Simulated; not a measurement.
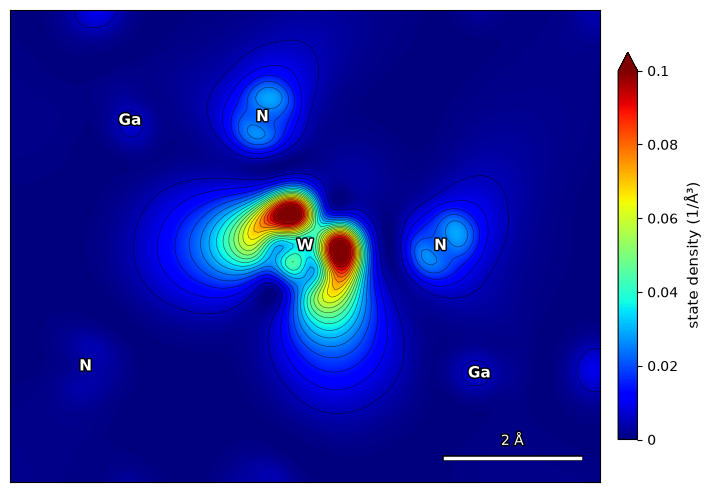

W on a gallium site in AlGa3N4 (64-site supercell, relaxed). Density of the Kohn–Sham states between −0.25 and +0.25 eV from the Fermi level, scaled to one electron: a map on a plane through the defect site (centre) and two of its neighbours; periodic copies of the defect may show near the edges.

Host space group P-43m; k mesh 2×2×2, Gaussian smearing of 0.05 eV; spin-polarised. The host cell comes from a database of computed structures, not from a measurement. Periodic copies of the defect are only 8.9 Å apart, so its states may overlap. The defect started at one place with small seeded moments; other sites and spin states weren't tried.

Method: DFT PBE, scalar-relativistic, plane waves, PAW.

Core electrons are frozen (PAW), so the fields are smoothed inside the atomic spheres.

> Describe this state.

The summed density of these states is localised: about 65 % of it stands above the even share that like atoms far from the site hold, and about 55 % lies on the five atoms within 2.1 Å of the site, out of 64. The largest shares are on the W atom at the site (30 %) and four N atoms 2.0 Å from the site (25 % together).
Shares are sums over atomic cells sized by the Bader volumes.
Projected on a minimal set of atomic orbitals, a measure other than the cells, its character is W 5d (35 %), N 2p (25 %) and Ga 4p (20 %).
The window holds 2.4 one-electron states a cell.
The perfect supercell's gap on this k mesh is 2.3 eV (semilocal functionals narrow gaps, and a coarse mesh can miss the band edges).

Time and hardware: 4 timed runs behind this (inputs of 64 atoms) took 15 s to 7.1 min of wall time each, on 8 threads of Arm Neoverse N1. Launch command: `dft run input.yaml --threads 8 --pin off --max-ram 16384MiB --backend cpu --events-out ev --progress --plain --runs-dir out`. The machines were shared with other jobs. The program was a development build.
